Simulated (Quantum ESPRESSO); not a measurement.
**Relaxation of cell and atoms of NiTe2 (part 2 of 2)**

The same run, continued: NiTe2 (3 atoms in the cell); Kohn-Sham DFT of a periodic cell, PBEsol, PseudoDojo 0.4.1 SR PBEsol standard, spin-polarised (Quantum ESPRESSO 7.5); cutoff 1333.36 eV, 4×4×3 k-mesh, fermi-dirac of 0.05 eV, collinear spins. The structure derives from an entry of the Crystallography Open Database.

Geometry of the input (Å; fractional positions):
```
3.8610  0.0000  0.0000
-1.9305  3.3437  0.0000
0.0000  0.0000  5.2970
Te 0.6667  0.3333  0.7500
Te 0.3333  0.6667  0.2500
Ni 0.0000  0.0000  0.0000
```

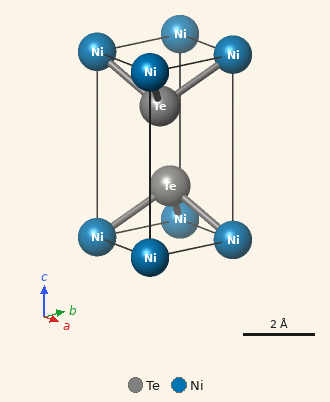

Figure 1. The structure (ball-and-stick view of the cell of the calculation, seen slightly off an axis). An atom can appear more than once, as a periodic image.

What the program printed, continued
```
     total magnetization       =     0.00 Bohr mag/cell
     absolute magnetization    =     0.00 Bohr mag/cell

     iteration # 10     ecut=    98.00 Ry     beta= 0.30
     Davidson diagonalization with overlap
     ethr =  7.28E-10,  avg # of iterations =  2.0

     total energy              =    -754.07669979 Ry
     estimated scf accuracy    <       0.00000002 Ry

     total magnetization       =     0.00 Bohr mag/cell
     absolute magnetization    =     0.00 Bohr mag/cell

     iteration # 11     ecut=    98.00 Ry     beta= 0.30
     Davidson diagonalization with overlap
     ethr =  3.06E-11,  avg # of iterations =  2.4

     total energy              =    -754.07669979 Ry
     estimated scf accuracy    <       0.00000003 Ry

     total magnetization       =     0.00 Bohr mag/cell
     absolute magnetization    =     0.00 Bohr mag/cell

     iteration # 12     ecut=    98.00 Ry     beta= 0.30
     Davidson diagonalization with overlap
     ethr =  3.06E-11,  avg # of iterations =  2.0

     total energy              =    -754.07669980 Ry
     estimated scf accuracy    <          1.1E-09 Ry

     total magnetization       =     0.00 Bohr mag/cell
     absolute magnetization    =     0.00 Bohr mag/cell

     iteration # 13     ecut=    98.00 Ry     beta= 0.30
     Davidson diagonalization with overlap
     ethr =  2.16E-12,  avg # of iterations =  1.4

     total energy              =    -754.07669980 Ry
     estimated scf accuracy    <          9.4E-11 Ry

     total magnetization       =     0.00 Bohr mag/cell
     absolute magnetization    =     0.00 Bohr mag/cell

     iteration # 14     ecut=    98.00 Ry     beta= 0.30
     Davidson diagonalization with overlap
     ethr =  1.88E-13,  avg # of iterations =  2.2

     total energy              =    -754.07669980 Ry
     estimated scf accuracy    <          7.6E-12 Ry

     total magnetization       =     0.00 Bohr mag/cell
     absolute magnetization    =     0.00 Bohr mag/cell

     iteration # 15     ecut=    98.00 Ry     beta= 0.30
     Davidson diagonalization with overlap
     ethr =  1.00E-13,  avg # of iterations =  1.0

     Magnetic moment per site  (integrated on atomic sphere of radius R)
     atom   1 (R=0.273)  charge= 12.6264  magn=  0.0000
     atom   2 (R=0.273)  charge= 12.6264  magn=  0.0000
     atom   3 (R=0.273)  charge= 16.9210  magn=  0.0000

     End of self-consistent calculation

 ------ SPIN UP ------------

          k = 0.0000 0.0000 0.0000 (  7327 PWs)   bands (ev):

   -90.1427 -50.6865 -50.6865 -50.6585 -24.1911 -24.1911 -24.1897 -24.1852
   -24.1639 -24.1639 -24.1464 -24.1464 -24.1454 -24.1454  -0.9734   2.6611
     6.8342   9.3061   9.3061  10.9049  10.9049  11.4289  13.3052  13.3052
    13.9839  13.9839  15.5116  16.4622  18.5648  19.5336  19.5336  22.8019
    22.8019  23.0316  23.2353  23.2353  23.6607

          k = 0.0000 0.0000 0.2492 (  7339 PWs)   bands (ev):

   -90.1427 -50.6865 -50.6865 -50.6585 -24.1885 -24.1862 -24.1858 -24.1858
   -24.1729 -24.1729 -24.1460 -24.1460 -24.1420 -24.1420  -0.4686   1.3072
     8.9209   9.3920   9.3920  10.8921  10.8921  11.4221  12.8508  12.8508
    13.3766  14.5910  14.5910  17.1691  18.6080  18.6080  19.1042  20.9435
    20.9435  21.5201  21.8655  25.3562  25.3562

          k =-0.0000 0.2897-0.0000 (  7326 PWs)   bands (ev):

   -90.1427 -50.6868 -50.6865 -50.6585 -24.1930 -24.1896 -24.1883 -24.1846
   -24.1677 -24.1624 -24.1467 -24.1444 -24.1435 -24.1405  -0.2820   2.6327
     7.6159   8.6027   9.4584   9.8582  10.6021  11.0122  11.5188  11.7656
    12.4928  14.5102  15.0173  16.9737  19.7918  19.9047  19.9527  20.5377
    21.8909  23.0611  24.5376  25.2951  26.0423

          k =-0.0000 0.2897 0.2492 (  7330 PWs)   bands (ev):

   -90.1427 -50.6868 -50.6865 -50.6585 -24.1909 -24.1895 -24.1863 -24.1798
   -24.1717 -24.1707 -24.1450 -24.1444 -24.1435 -24.1389   0.1807   1.6978
     7.7844   8.9909   9.4355  10.0535  10.6870  11.1024  12.0029  12.2774
    12.6860  13.7436  13.8507  16.6140  18.9245  20.6126  21.6052  21.6109
    21.8020  22.8553  24.0816  24.4793  24.8755

          k = 0.0000-0.5794 0.0000 (  7320 PWs)   bands (ev):

   -90.1427 -50.6871 -50.6866 -50.6585 -24.1947 -24.1889 -24.1876 -24.1837
   -24.1704 -24.1610 -24.1463 -24.1422 -24.1417 -24.1364   1.0518   1.9596
     7.2306   9.2807   9.7324   9.7658   9.8966   9.9680  11.0850  11.1060
    11.2927  13.0486  15.2092  16.2575  18.9688  19.0503  19.3579  25.3250
    25.5047  25.7483  26.9158  27.1225  27.2914

          k = 0.0000-0.5794 0.2492 (  7294 PWs)   bands (ev):

   -90.1427 -50.6871 -50.6866 -50.6585 -24.1929 -24.1902 -24.1868 -24.1755
   -24.1702 -24.1701 -24.1460 -24.1442 -24.1399 -24.1370   1.3485   1.8439
     6.5333   7.6384   9.6009  10.0021  10.6444  10.9945  11.0811  11.1371
    12.1476  13.8732  14.3297  16.7400  17.5103  20.8723  21.8530  21.9366
    23.9255  25.9701  26.1405  26.7267  26.7647

          k = 0.2509 0.4346-0.0000 (  7311 PWs)   bands (ev):

   -90.1427 -50.6870 -50.6867 -50.6585 -24.1976 -24.1864 -24.1843 -24.1839
   -24.1737 -24.1597 -24.1466 -24.1423 -24.1405 -24.1377   0.8777   2.2375
     7.4906   8.6042   9.0011   9.2705  10.1174  10.9062  11.0854  11.2425
    12.3834  12.9966  13.4063  16.7390  19.1956  19.5477  22.3916  23.1658
    23.4467  25.1497  26.1972  27.1024  27.8785

          k = 0.2509 0.4346 0.2492 (  7300 PWs)   bands (ev):

   -90.1427 -50.6870 -50.6867 -50.6585 -24.1914 -24.1909 -24.1881 -24.1742
   -24.1710 -24.1694 -24.1449 -24.1433 -24.1410 -24.1386   1.2157   1.9637
     7.3410   7.6093   8.6649   9.7948  10.3857  10.8852  11.0971  11.2995
    11.6043  13.7299  15.1326  18.7649  19.7932  19.8941  20.9594  21.0024
    22.8455  23.0152  25.1458  26.0886  27.4969

          k =-0.0000 0.2897-0.2492 (  7330 PWs)   bands (ev):

   -90.1427 -50.6868 -50.6865 -50.6585 -24.1909 -24.1892 -24.1863 -24.1787
   -24.1725 -24.1712 -24.1465 -24.1424 -24.1422 -24.1407   0.1966   1.6598
     7.8358   9.2265   9.6401  10.2548  10.4519  11.1959  11.5126  11.7100
    11.9002  14.3921  14.6694  17.8903  18.0554  20.2281  20.4474  20.8071
    22.9722  23.2434  24.2358  24.4703  25.6349

 ------ SPIN DOWN ----------

          k = 0.0000 0.0000 0.0000 (  7327 PWs)   bands (ev):

   -90.1427 -50.6865 -50.6865 -50.6585 -24.1911 -24.1911 -24.1897 -24.1852
   -24.1639 -24.1639 -24.1464 -24.1464 -24.1454 -24.1454  -0.9734   2.6611
     6.8342   9.3061   9.3061  10.9049  10.9049  11.4289  13.3052  13.3052
    13.9839  13.9839  15.5116  16.4622  18.5648  19.5336  19.5336  22.8019
    22.8019  23.0316  23.2353  23.2353  23.6607

          k = 0.0000 0.0000 0.2492 (  7339 PWs)   bands (ev):

   -90.1427 -50.6865 -50.6865 -50.6585 -24.1885 -24.1862 -24.1858 -24.1858
   -24.1729 -24.1729 -24.1460 -24.1460 -24.1420 -24.1420  -0.4686   1.3072
     8.9209   9.3920   9.3920  10.8921  10.8921  11.4221  12.8508  12.8508
    13.3766  14.5910  14.5910  17.1691  18.6080  18.6080  19.1042  20.9435
    20.9435  21.5201  21.8655  25.3562  25.3562

          k =-0.0000 0.2897-0.0000 (  7326 PWs)   bands (ev):

   -90.1427 -50.6868 -50.6865 -50.6585 -24.1930 -24.1896 -24.1883 -24.1846
   -24.1677 -24.1624 -24.1467 -24.1444 -24.1435 -24.1405  -0.2820   2.6327
     7.6159   8.6027   9.4584   9.8582  10.6021  11.0122  11.5189  11.7656
    12.4928  14.5102  15.0173  16.9737  19.7918  19.9047  19.9527  20.5377
    21.8909  23.0611  24.5376  25.2951  26.0423

          k =-0.0000 0.2897 0.2492 (  7330 PWs)   bands (ev):

   -90.1427 -50.6868 -50.6865 -50.6585 -24.1909 -24.1895 -24.1863 -24.1798
   -24.1717 -24.1707 -24.1450 -24.1444 -24.1435 -24.1389   0.1807   1.6978
     7.7844   8.9909   9.4355  10.0535  10.6870  11.1024  12.0029  12.2774
    12.6860  13.7436  13.8507  16.6140  18.9245  20.6126  21.6052  21.6109
    21.8020  22.8553  24.0816  24.4793  24.8755

          k = 0.0000-0.5794 0.0000 (  7320 PWs)   bands (ev):

   -90.1427 -50.6871 -50.6866 -50.6585 -24.1947 -24.1889 -24.1876 -24.1837
   -24.1704 -24.1610 -24.1463 -24.1422 -24.1417 -24.1364   1.0518   1.9596
     7.2306   9.2807   9.7324   9.7658   9.8966   9.9680  11.0850  11.1060
    11.2927  13.0486  15.2092  16.2575  18.9688  19.0503  19.3579  25.3250
    25.5047  25.7483  26.9158  27.1225  27.2914

          k = 0.0000-0.5794 0.2492 (  7294 PWs)   bands (ev):

   -90.1427 -50.6871 -50.6866 -50.6585 -24.1929 -24.1902 -24.1868 -24.1755
   -24.1702 -24.1701 -24.1460 -24.1442 -24.1399 -24.1370   1.3485   1.8439
     6.5333   7.6384   9.6009  10.0021  10.6444  10.9945  11.0811  11.1371
    12.1476  13.8732  14.3297  16.7400  17.5103  20.8723  21.8530  21.9366
    23.9255  25.9701  26.1405  26.7267  26.7647

          k = 0.2509 0.4346-0.0000 (  7311 PWs)   bands (ev):

   -90.1427 -50.6870 -50.6867 -50.6585 -24.1976 -24.1864 -24.1843 -24.1839
   -24.1737 -24.1597 -24.1466 -24.1423 -24.1405 -24.1377   0.8777   2.2375
     7.4906   8.6042   9.0011   9.2705  10.1174  10.9062  11.0854  11.2425
    12.3834  12.9966  13.4063  16.7390  19.1956  19.5477  22.3916  23.1658
    23.4467  25.1497  26.1972  27.1024  27.8785

          k = 0.2509 0.4346 0.2492 (  7300 PWs)   bands (ev):

   -90.1427 -50.6870 -50.6867 -50.6585 -24.1914 -24.1909 -24.1881 -24.1742
   -24.1710 -24.1694 -24.1449 -24.1433 -24.1410 -24.1386   1.2157   1.9637
     7.3410   7.6093   8.6649   9.7948  10.3857  10.8852  11.0971  11.2995
    11.6043  13.7299  15.1326  18.7649  19.7932  19.8941  20.9594  21.0024
    22.8455  23.0153  25.1458  26.0886  27.4969

          k =-0.0000 0.2897-0.2492 (  7330 PWs)   bands (ev):

   -90.1427 -50.6868 -50.6865 -50.6585 -24.1909 -24.1892 -24.1863 -24.1787
   -24.1725 -24.1712 -24.1465 -24.1424 -24.1422 -24.1407   0.1966   1.6598
     7.8358   9.2265   9.6401  10.2548  10.4519  11.1959  11.5126  11.7101
    11.9002  14.3921  14.6694  17.8903  18.0554  20.2281  20.4474  20.8071
    22.9722  23.2434  24.2358  24.4703  25.6349

     the Fermi energy is    13.0279 ev

!    total energy              =    -754.07669980 Ry
     estimated scf accuracy    <          1.8E-13 Ry
     smearing contrib. (-TS)   =      -0.00100328 Ry
     internal energy E=F+TS    =    -754.07569652 Ry

     The total energy is F=E-TS. E is the sum of the following terms:
     one-electron contribution =    -424.12831825 Ry
     hartree contribution      =     235.62373457 Ry
     xc contribution           =    -140.14325149 Ry
     ewald contribution        =    -425.42786135 Ry

     total magnetization       =     0.00 Bohr mag/cell
     absolute magnetization    =     0.00 Bohr mag/cell

     convergence has been achieved in  15 iterations

     Forces acting on atoms (cartesian axes, Ry/au):

     atom    1 type  1   force =    -0.00000000   -0.00000000   -0.00015439
     atom    2 type  1   force =     0.00000000    0.00000000    0.00015439
     atom    3 type  2   force =     0.00000000   -0.00000000    0.00000000

     Total force =     0.000218     Total SCF correction =     0.000000

     Computing stress (Cartesian axis) and pressure

          total   stress  (Ry/bohr**3)                   (kbar)     P=       -0.13
  -0.00000110   0.00000000   0.00000000           -0.16        0.00        0.00
  -0.00000000  -0.00000110   0.00000000           -0.00       -0.16        0.00
   0.00000000   0.00000000  -0.00000046            0.00        0.00       -0.07

=------------------------------------------------------------------------------=
   JOB DONE.
=------------------------------------------------------------------------------=
```

Key numbers

```csv
quantity,value
outcome,converged
space group (tolerance 0.01 Å),P-3m1 (164)
electrons treated,50
free energy,−10259.7362 eV
Fermi energy,13.028 eV
gap on the k-point mesh,none (metallic)
net moment of the cell,0.00 μB
integrated absolute moment,0.00 μB
pressure,−0.01 GPa
final volume,66.20 Å³
largest force (length of the vector) at the end,0.004 eV/Å
final cell,"a = 3.847 Å, b = 3.847 Å, c = 5.165 Å, α = 90.00°, β = 90.00°, γ = 120.00°"
hardware,"1 thread of INTEL XEON PLATINUM @ 2.10GHz (Emerald Rapids), 24 GiB of memory available, shared host"
wall time,11 min
peak memory,0.21 GiB
```

Notes

Points of doubt noted for this run: coarse mesh.
